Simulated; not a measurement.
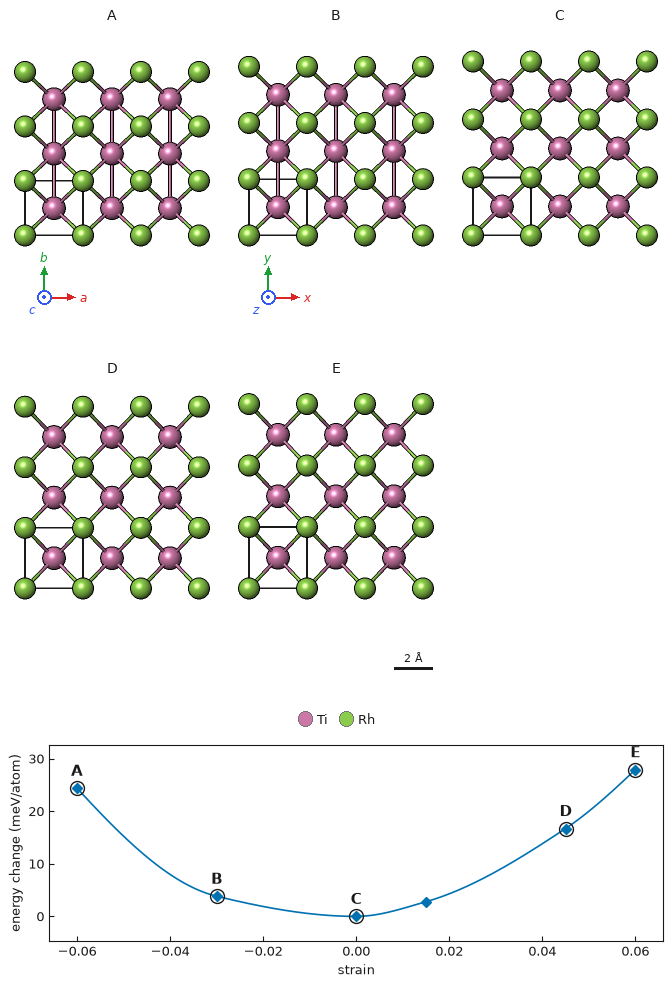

A scan of a crystal of TiRh (Pm-3m): the cell is strained along y alone, with the atoms kept at their fractional coordinates. x, y and z are the Cartesian axes of the input. The lettered frames are marked on the plot. A ball-and-stick model of the cell of the calculation, repeated 3 × 3 × 2 with one cell outlined, seen along the c axis.

These are results of an electronic-structure code, DFT PBE, scalar-relativistic, plane waves, PAW, not measurements. Set-up: plane-wave cutoff 420 eV; k-point mesh 16 × 16 × 16; occupations gaussian; smearing width 0.15 eV; no spin polarisation. Energies (free energies at the smearing named) are counted from the cell as listed in its source, which wasn't relaxed.

> Read off the main features of the energy profile.

The lowest computed point lies at the strain 0.00 (0.0 meV/atom). The unrelaxed reference is under a pressure of −0.9 GPa, which tilts the curve. The distortion takes the space group from Pm-3m to P4/mmm. At the strain −0.06 the cell of the drawing goes b 3.115 → 2.928 Å.

Run times: 6 of the runs behind this (PBE single point; inputs of 2 atoms) needed 5 to 16 s of wall time each (median 12 s), on one thread (processor not recorded). The program was a development build.
